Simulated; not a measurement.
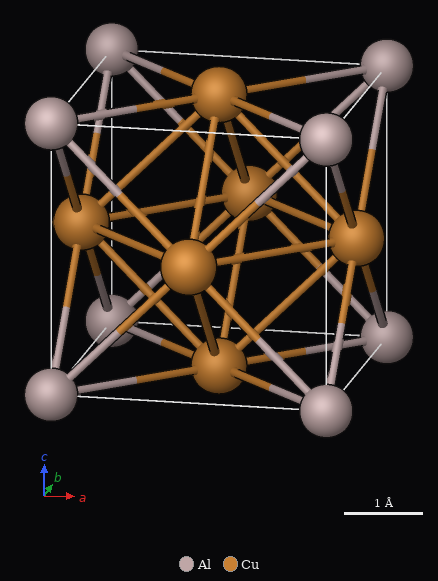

Normal modes of crystalline AlCu₃, space group Pm-3m (No. 221), at the zone centre. A ball-and-stick model of the cell of the calculation, seen slightly off an axis.

The calculation used an electronic-structure code, DFT PBEsol, scalar-relativistic, plane waves, PAW.

The input:
```yaml
crystal:
  lattice:
    - [3.6324203633, 0.0, 0.0]
    - [0.0, 3.6324203633, 0.0]
    - [0.0, 0.0, 3.6324203633]
  atoms:
    - { symbol: Al, position: [0.0, 0.0, 0.0] }
    - { symbol: Cu, position: [0.5, 0.5, 0.0] }
    - { symbol: Cu, position: [0.5, 0.0, 0.5] }
    - { symbol: Cu, position: [0.0, 0.5, 0.5] }
basis:
  ecutwfc: 420
kpoints:
  mp_grid: { grid: [12, 12, 12] }
hamiltonian:
  xc: pbesol
scf:
  occupations: { method: fermi_dirac, width: 0.15 }
output:
  eigenvalues: true
phonons:
  method: dfpt
  eigenvectors: true
```

Command:
```bash
dft run input.yaml --threads 1 --pin off --max-ram 3072MiB --backend cpu --events-out ev --progress --plain --runs-dir out
```

The frequencies depend somewhat on the k-mesh and the smearing.

List the optical modes.

The calculation's cell holds 4 atoms, so there are 9 optical modes, in 3 levels. The optical modes span T₂u + 2T₁u. No level is unstable.

| level | symmetry | frequency (cm⁻¹) | activity |
| --- | --- | --- | --- |
| 1 | T₂u | 165 | silent |
| 2 | T₁u | 199 | infrared-active |
| 3 | T₁u | 303 | infrared-active |

The crystal is a metal, so free carriers screen the infrared response.

The displacement patterns (one member of each degenerate set):

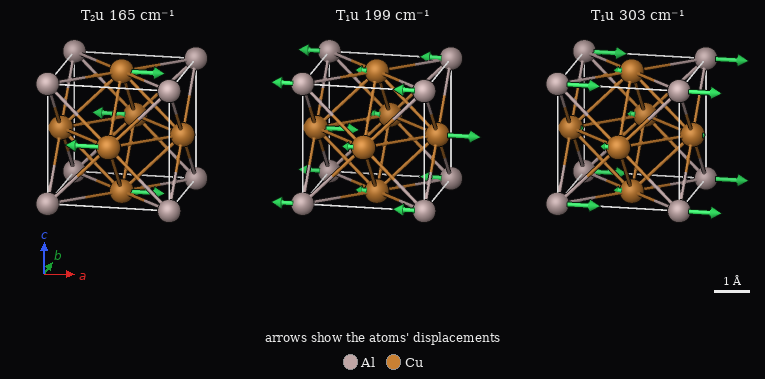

Run time: a run of the PBEsol phonon calculation behind this needed 5.6 min of wall time on one thread of Arm Neoverse V1, with a peak memory of 2 GiB. The host was shared, and the program was a development build.
